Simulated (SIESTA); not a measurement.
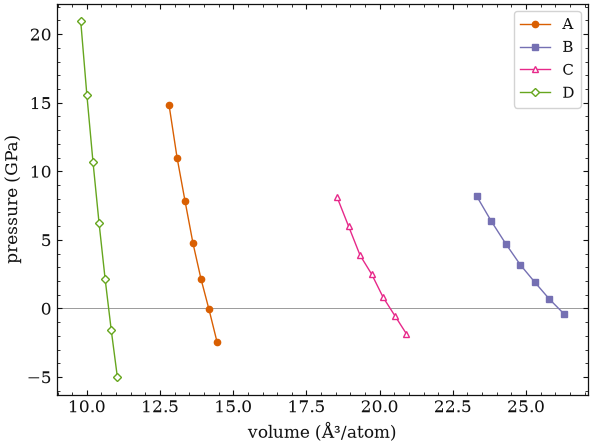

The plot gives the computed pressure against volume, with one curve for each compound, for AlN, BAs, CdS and ZnS (all in space group F-43m (No. 216)). The labels are replaced by letters.

Computed with SIESTA 5.4.2: DFT in numerical atomic orbitals with pseudopotentials, no spin polarisation; energies at scaled volumes of the given cell, shape and fractions fixed, counted from the fit's minimum, third-order Birch-Murnaghan fit. Level: PBE.

occupations Fermi–Dirac; smearing width 0.05 eV; potentials PseudoDojo 0.4 standard, converted to PSML, two zetas on semicore shells.

Question: Which letter stands for which compound?

Answer: A: BAs; B: CdS; C: ZnS; D: AlN.

Caveats: mulliken charges mean little with such far-reaching orbitals; short basis over semicore shells (ZnS); valence orbitals made in semicore potential (ZnS).

Run times: 4 timed runs behind this (PBE equation of state; inputs of 2 atoms) took 2.9 to 8.4 min of wall time each, on one thread of various AMD EPYC and Intel Xeon processors. The hosts were shared, so the times are rough.
